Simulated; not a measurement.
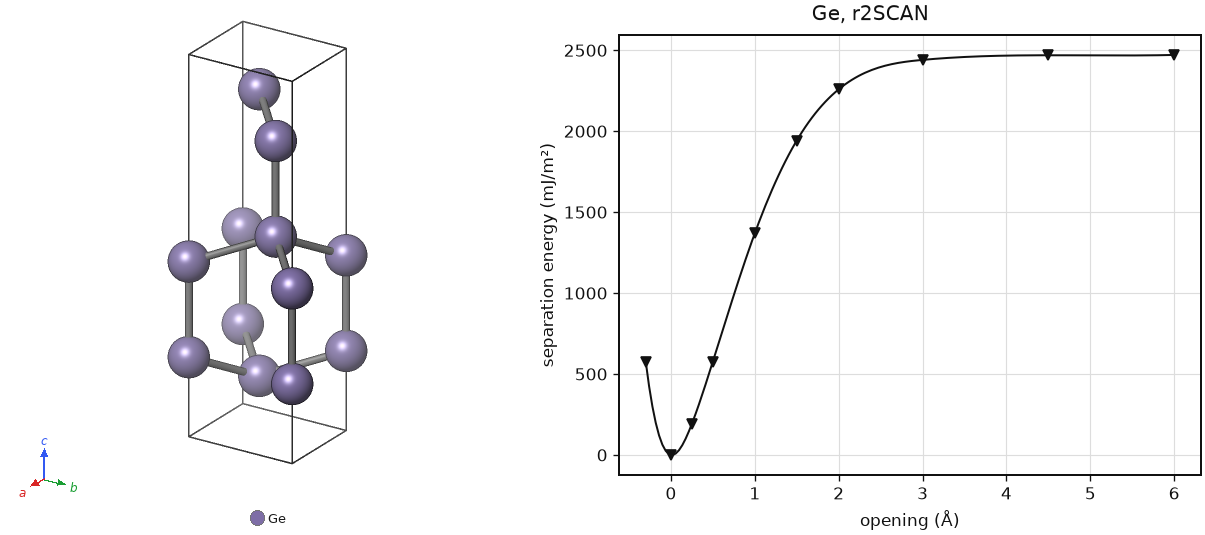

The picture above shows the separation energy against opening for Ge, space group Fd-3m (No. 227). The cell is drawn beside the plot.

The given structure:
```
CELL_PARAMETERS angstrom
2.83750 -2.83750 0.00000
2.83750 0.00000 -2.83750
5.67501 5.67501 5.67501
ATOMIC_POSITIONS crystal
Ge 0.66667 0.66667 0.54163
Ge 0.00000 0.00000 0.20830
Ge 0.33333 0.33333 0.87497
Ge 0.66667 0.66667 0.79163
Ge 0.00000 0.00000 0.45830
Ge 0.33333 0.33333 0.12497
```

Method: rigid opening of a crystal across a plane by lengthening cell vector c along the normal, one cut a cell, unrelaxed, by plane-wave density functional theory with PAW datasets, free energies less that of the undisturbed cell; scalar-relativistic. Level: r2SCAN, no spin polarisation.

- wave cutoff: 500 eV
- k mesh: 10×10×4
- occupations: Gaussian
- smearing width: 0.03 eV
- k shift: (0, 0, 0) (mesh steps)
- start: relaxed
- height of the cut: 0 (fraction of cell vector c)

From this curve and the settings, what does the calculation give for the traction and gap on the k mesh at the same points?

The traction goes from −46.97 GPa at opening −0.30 Å to 0.00 GPa at 6.00 Å, not monotonically, with a high of 16.75 GPa at 0.50 Å. The gap on the k mesh is closed at 6 of the 10 points and is largest, 0.355 eV, at 0.00 Å.

```tsv
opening (Å)	traction (GPa)	gap on the k mesh (eV)
-0.30	-46.97	0.259
0.00	0.00	0.355
0.25	13.08	0.029
0.50	16.75	0.071
1.00	13.87	0.000
1.50	8.93	0.000
2.00	4.06	0.000
3.00	0.57	0.000
4.50	0.04	0.000
6.00	0.00	0.000
```

Caveats: gap closes along the scan on a mesh chosen for the insulator; narrow smearing for a metal.

Run times: 10 of the runs behind this (r2SCAN single point; inputs of 6 atoms) needed 25 to 38 s of wall time each (median 27 s), on 2 threads of Arm Neoverse V1. Launch command: `dft run input.yaml --threads 2 --pin off --max-ram 5120MiB --backend cpu --events-out ev --progress --plain --runs-dir out`. The hosts were shared with other jobs. The program was a development build.
